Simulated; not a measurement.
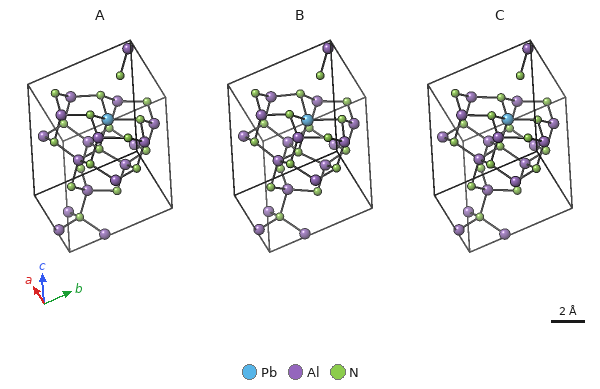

3 geometries from one relaxation of a defect cell of composition Al$_{17}$PbN$_{18}$, in shuffled order. A ball-and-stick model of the cell of the calculation (origin shifted), seen from a free direction.

All numbers below come from DFT PBEsol, scalar-relativistic, plane waves, PAW. Settings: plane-wave cutoff 420 eV; k-point mesh 2 × 2 × 2; occupations gaussian; smearing width 0.02 eV; mesh shifted by (0.5, 0.5, 0.5); collinear spin; atoms relaxed in a fixed cell; force threshold 0.03 eV/Å; at most 40 steps.

Put them in the order of the run, from the start to the converged end.

Answer. C, A, B. They are steps 0, 1, 5, at +4.351 eV per cell of the calculation, +0.745 eV per cell of the calculation relative to the last. Over 5 geometry steps the energy falls by 4.351 eV per cell of the calculation. The largest force component goes from 7.3 to 0.018 eV/Å. The largest move is that of an N atom, 0.42 Å along [−1 −1 −1]. By element the largest moves are N 0.42 Å, Al 0.10 Å, Pb 0.06 Å. The cell stays as it was. Among the contacts that change: N–Pb 1.904 → 2.267 Å, N–Pb 1.892 → 2.199 Å, Al–N 1.892 → 1.834 Å, Al–N 1.904 → 1.855 Å. Bond angles that change, for instance: N–Al–N 108.1° → 97.8°, Pb–N–Al 108.1° → 98.1°, Pb–N–Al 110.8° → 101.4°. Cost: 42 s on 8 threads of Arm Neoverse V1, with other jobs on the host, peak memory 1.1 GiB.

Limits of the set-up: the periodic images lie only 7.3 Å apart, so the values are limited by the cell's size.
